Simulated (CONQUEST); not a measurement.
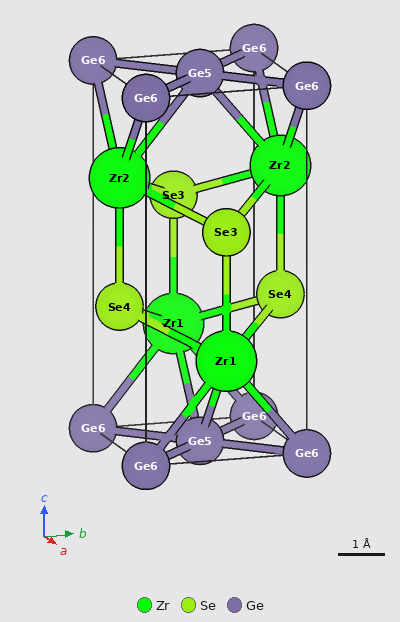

Fig. 1: The starting structure (ball-and-stick view of the cell of the calculation, seen slightly off an axis; atoms are numbered from 1 in the order of the input). Near neighbours in the crystal (not all of them lie inside the picture): Zr has 4 Ge at 2.88 Å and 5 Se at 2.77 to 2.88 Å; Se has 5 Zr at 2.77 to 2.88 Å; Ge has 4 Ge at 2.61 Å and 4 Zr at 2.88 Å.

Geometry relaxation of ZrGeSe (part 1 of 2)

- system: ZrGeSe (P4/nmm, 6 atoms in the cell)
- method: Kohn-Sham DFT of a periodic cell, PBEsol, PseudoDojo NC PBEsol, no spin polarisation (CONQUEST 1.3)

The structure derives from an entry of the Crystallography Open Database.

**Input**
```
IO.Title ZrGeSe
IO.Coordinates coords.dat
IO.FractionalAtomicCoords F
IO.Iprint 2
IO.Iprint_init 1
General.NumberOfSpecies 3
General.PseudopotentialType hamann
General.DistanceUnits A
AtomMove.TypeOfRun sqnm
AtomMove.FullStress T
Grid.GridCutoff 60
DM.SolutionMethod diagon
Diag.MPMesh T
Diag.GammaCentred T
Diag.MPMeshX 4
Diag.MPMeshY 4
Diag.MPMeshZ 2
Diag.kT 0.00183747
minE.SCTolerance 1e-6
SC.MaxIters 100
IO.AtomChargeOutput T
General.NeutralAtomProjector T
General.PartitionMethod Hilbert
AtomMove.NumSteps 30
AtomMove.WriteExtXYZ T
AtomMove.OutputFreq 1
AtomMove.WriteXSF F
AtomMove.MaxForceTol 1e-3
%block ChemicalSpeciesLabel
1 91.220 Zr
2 78.960 Se
3 72.610 Ge
%endblock
```

Hardware: 1 thread of AMD EPYC (Zen 5), 16 GiB of memory available, shared host.

Command:
```bash
Conquest
```

**The program's output**
```
Simulation cell dimensions:     3.6900 A  x     3.6900 A  x     8.2400 A

      Atomic coordinates (A )
         Atom         X         Y         Z  Species
            1    0.0000    3.4865    4.1731        1
            2    3.4865    0.0000   11.3982        1
            3    0.0000    3.4865    9.6231        2
            4    3.4865    0.0000    5.9483        2
            5    3.4865    3.4865    0.0000        3
            6    0.0000    0.0000    0.0000        3

         Monkhorst-Pack mesh:   4 x   4 x   2 gamma-centred
        This calculation includes non-local pseudopotentials,
         with a maximum core radius of      8.21534024

    Job title: ZrGeSe
    Job to be run: SQNM atomic relaxation

    Ground state search:
      Support functions represented with PAO basis
      1:1 PAO to SF mapping
      Non-spin-polarised electrons
      Solving for the K matrix using diagonalisation
      Using Fermi-Dirac smearing

    Integration grid size:     32 x   32 x   60

    Integration grid spacing:  0.115 A  x 0.115 A  x 0.137 A

    Number of species:  3
    --------------------------------------------------------
    |   #  mass (au)  Charge (e)  SF Rad (A )  NSF  Label  |
    --------------------------------------------------------
    |   1     91.220      12.000        4.532   19  Zr     |
    |   2     78.960      16.000        3.571   18  Se     |
    |   3     72.610      14.000        3.983   18  Ge     |
    --------------------------------------------------------
          SCF tolerance:                 0.00000100
          SCF iterations:               100

    LibXC version:  6. 2. 2
    Using the GGA functional Perdew, Burke & Ernzerhof SOL
    Using the GGA functional Perdew, Burke & Ernzerhof SOL

           radial cut-off to be used is taken to be max PAO cut-off radius for this species:    8.215340

           greatest ang. mom. for making density from PAOs:  2

           radial cut-off to be used is taken to be max PAO cut-off radius for this species:    6.366323

           greatest ang. mom. for making density from PAOs:  2

           radial cut-off to be used is taken to be max PAO cut-off radius for this species:    7.094792

           greatest ang. mom. for making density from PAOs:  2
    Minimum blocs/proc is      960. Maximum blocs/proc is      960
    set_atom_dens: In set_atomic_density, electrons :      84.000000000000
 matrix_size & matrix_size_padH =          110         110

    Screened ion int: energy:    -397.236506988660 Ha

    sqnm: starting SQNM atomic relaxation
    sqnm: Tolerance:   0.0010 Ha/A  Maximum steps:   30
      PulayMixSC: Starting Pulay mixing, A_up =  0.500 A_dn =  0.500
      PulayMixSC: Spin non-polarised calculation.
          Harris-Foulkes Energy            :      -521.979413177509741 Ha
          Free Energy (E-TS)               :      -521.979701493553307 Ha
      PulayMixSC: Pulay iteration     1 residual:              0.11528E-02
          Harris-Foulkes Energy            :      -521.977241927255022 Ha
          Free Energy (E-TS)               :      -521.977894880634040 Ha
      PulayMixSC: Pulay iteration     2 residual:              0.73259E-03
          Harris-Foulkes Energy            :      -521.992767831434662 Ha
          Free Energy (E-TS)               :      -521.992965073526193 Ha
      PulayMixSC: Pulay iteration     3 residual:              0.80240E-03
          Harris-Foulkes Energy            :      -521.965082075194346 Ha
          Free Energy (E-TS)               :      -521.965488171027459 Ha
      PulayMixSC: Pulay iteration     4 residual:              0.26924E-03
          Harris-Foulkes Energy            :      -521.962055547347859 Ha
          Free Energy (E-TS)               :      -521.962339859591907 Ha
      PulayMixSC: Pulay iteration     5 residual:              0.42970E-04
          Harris-Foulkes Energy            :      -521.962058845642332 Ha
          Free Energy (E-TS)               :      -521.962345547426253 Ha
      PulayMixSC: Pulay iteration     6 residual:              0.17709E-04
          Harris-Foulkes Energy            :      -521.962051873535984 Ha
          Free Energy (E-TS)               :      -521.962336163851774 Ha
      PulayMixSC: Pulay iteration     7 residual:              0.25880E-05
          Harris-Foulkes Energy            :      -521.962051168856078 Ha
          Free Energy (E-TS)               :      -521.962335689294264 Ha
      PulayMixSC: Pulay iteration     8 residual:              0.10026E-05
          Harris-Foulkes Energy            :      -521.962051062746468 Ha
          Free Energy (E-TS)               :      -521.962335622667752 Ha
      PulayMixSC: Pulay iteration     9 residual:              0.10616E-06
      PulayMixSC: Reached SCF tolerance of  0.10616E-06 after      9 iterations
      | Number of electrons      =        84.000115
      | GS Energy as E-(1/2)TS   =      -521.962193342707110 Ha
      | Free Energy as E-TS      =      -521.962335622667752 Ha
      |* Harris-Foulkes energy   =      -521.962051062746468 Ha
      |* DFT total energy        =      -521.962051061471811 Ha

      force: Forces on atoms (Ha/A )
      force:  Atom   X              Y              Z
      force:     1  -0.0000000000   0.0000000000  -0.0071190435
      force:     2   0.0000000000   0.0000000000   0.0071190435
      force:     3  -0.0000000000   0.0000000000  -0.0074517019
      force:     4  -0.0000000000   0.0000000000   0.0074517019
      force:     5   0.0000000000  -0.0000000000   0.0000000000
      force:     6   0.0000000000  -0.0000000000   0.0000000000

      force: Maximum force :        0.00745170(Ha/A ) on atom         4 in z direction
      force: Force Residual:        0.00595003 Ha/A
      force: Total stress:         -3.07970304     0.00000000     0.00000000 GPa
                             0.00000000    -3.07970304     0.00000000
                             0.00000000     0.00000000    -0.70649301
      force: Average pressure:      2.28863303 GPa

      get_E_and_F: Change in energy during last step of electronic optimisation:  0.10611E-06

    GeomOpt - Iter:    0 MaxF:   0.00745170 Ha/A  E:    -521.96205106 Ha dE:     0.00000000 Ha

      back_lm: Initial energy is      -521.962051 Ha
      PulayMixSC: Starting Pulay mixing, A_up =  0.500 A_dn =  0.500
      PulayMixSC: Spin non-polarised calculation.
          Harris-Foulkes Energy            :      -521.962119235133855 Ha
          Free Energy (E-TS)               :      -521.962402564888635 Ha
      PulayMixSC: Pulay iteration     1 residual:              0.15070E-04
          Harris-Foulkes Energy            :      -521.962153815134002 Ha
          Free Energy (E-TS)               :      -521.962444978059352 Ha
      PulayMixSC: Pulay iteration     2 residual:              0.32511E-04
          Harris-Foulkes Energy            :      -521.962104055371015 Ha
          Free Energy (E-TS)               :      -521.962389193529475 Ha
      PulayMixSC: Pulay iteration     3 residual:              0.32999E-05
          Harris-Foulkes Energy            :      -521.962103670842112 Ha
          Free Energy (E-TS)               :      -521.962388852564231 Ha
      PulayMixSC: Pulay iteration     4 residual:              0.14225E-05
          Harris-Foulkes Energy            :      -521.962103894837924 Ha
          Free Energy (E-TS)               :      -521.962389042105769 Ha
      PulayMixSC: Pulay iteration     5 residual:              0.32388E-06
      PulayMixSC: Reached SCF tolerance of  0.32388E-06 after      5 iterations
      | Number of electrons      =        84.000106
      | GS Energy as E-(1/2)TS   =      -521.962246468471903 Ha
      | Free Energy as E-TS      =      -521.962389042105769 Ha
      |* Harris-Foulkes energy   =      -521.962103894837924 Ha
      |* DFT total energy        =      -521.962103890775438 Ha
      get_E_and_F: Change in energy during last step of electronic optimisation: -0.22400E-06

      force: Forces on atoms (Ha/A )
      force:  Atom   X              Y              Z
      force:     1  -0.0000000000   0.0000000000  -0.0058760391
      force:     2   0.0000000000  -0.0000000000   0.0058760413
      force:     3  -0.0000000000   0.0000000000  -0.0054411205
      force:     4   0.0000000000  -0.0000000000   0.0054411204
      force:     5  -0.0000000000   0.0000000000  -0.0000000013
      force:     6   0.0000000000  -0.0000000000  -0.0000000013

      force: Maximum force :        0.00587604(Ha/A ) on atom         2 in z direction
      force: Force Residual:        0.00462362 Ha/A
      force: Total stress:         -3.06908633     0.00000000     0.00000000 GPa
                             0.00000000    -3.06908633     0.00000000
                             0.00000000     0.00000000    -0.80204777
      force: Average pressure:      2.31340681 GPa

      back_lm: Exit after    1 iterations with energy      -521.962104 Ha

      Simulation cell dimensions:     3.6900 A  x     3.6900 A  x     8.2400 A

      Atomic coordinates (A )
         Atom         X         Y         Z  Species
            1   -0.0000    3.4865    4.1694        1
            2    3.4865    0.0000   11.4020        1
            3   -0.0000    3.4865    9.6191        2
            4    3.4865    0.0000    5.9522        2
            5    3.4865    3.4865    0.0000        3
            6    0.0000   -0.0000    0.0000        3
    sqnm: search direction has magnitude          0.00193416

    GeomOpt - Iter:    1 MaxF:   0.00587604 Ha/A  E:    -521.96210389 Ha dE:    -0.00005283 Ha

    Force Residual:              0.00462362 Ha/A
    Maximum force:               0.00587604 Ha/A
    Force tolerance:             0.00188973 Ha/A
    Energy change:              -0.00005283 Ha
      single_step: initial energy is      -521.962104 Ha
      PulayMixSC: Starting Pulay mixing, A_up =  0.500 A_dn =  0.500
      PulayMixSC: Spin non-polarised calculation.
          Harris-Foulkes Energy            :      -521.962135678302047 Ha
          Free Energy (E-TS)               :      -521.962420208416233 Ha
      PulayMixSC: Pulay iteration     1 residual:              0.95441E-05
          Harris-Foulkes Energy            :      -521.962148495041902 Ha
          Free Energy (E-TS)               :      -521.962437659225543 Ha
      PulayMixSC: Pulay iteration     2 residual:              0.20664E-04
          Harris-Foulkes Energy            :      -521.962129391390704 Ha
          Free Energy (E-TS)               :      -521.962415098665929 Ha
      PulayMixSC: Pulay iteration     3 residual:              0.20091E-05
          Harris-Foulkes Energy            :      -521.962128698079141 Ha
          Free Energy (E-TS)               :      -521.962414434597690 Ha
      PulayMixSC: Pulay iteration     4 residual:              0.88662E-06
      PulayMixSC: Reached SCF tolerance of  0.88662E-06 after      4 iterations
      | Number of electrons      =        84.000089
      | GS Energy as E-(1/2)TS   =      -521.962271566338472 Ha
      | Free Energy as E-TS      =      -521.962414434597690 Ha
      |* Harris-Foulkes energy   =      -521.962128698079141 Ha
      |* DFT total energy        =      -521.962128650486306 Ha
      get_E_and_F: Change in energy during last step of electronic optimisation:  0.69331E-06

      force: Forces on atoms (Ha/A )
      force:  Atom   X              Y              Z
      force:     1  -0.0000000000  -0.0000000000  -0.0051029874
      force:     2  -0.0000000000   0.0000000000   0.0051032127
      force:     3   0.0000000000  -0.0000000000  -0.0042653237
      force:     4  -0.0000000000  -0.0000000000   0.0042653160
      force:     5  -0.0000000000   0.0000000000  -0.0000001337
      force:     6   0.0000000000  -0.0000000000  -0.0000001337

      force: Maximum force :        0.00510321(Ha/A ) on atom         2 in z direction
      force: Force Residual:        0.00383990 Ha/A
      force: Total stress:         -3.05465549     0.00000000     0.00000000 GPa
                             0.00000000    -3.05465549     0.00000000
                             0.00000000     0.00000000    -0.85937259
      force: Average pressure:      2.32289452 GPa

      Simulation cell dimensions:     3.6900 A  x     3.6900 A  x     8.2400 A

      Atomic coordinates (A )
         Atom         X         Y         Z  Species
            1   -0.0000    3.4865    4.1669        1
            2    3.4865   -0.0000   11.4045        1
            3   -0.0000    3.4865    9.6169        2
            4    3.4865    0.0000    5.9544        2
            5    3.4865    3.4865   -0.0000        3
            6    0.0000   -0.0000   -0.0000        3
    sqnm: search direction has magnitude          0.01438487

    GeomOpt - Iter:    2 MaxF:   0.00510321 Ha/A  E:    -521.96212870 Ha dE:    -0.00002480 Ha
```

Timing: the PBEsol relaxation behind this took 2.6 min of wall time on one thread of AMD EPYC 9R45 (Zen 5). The machine was shared, so the time is rough.
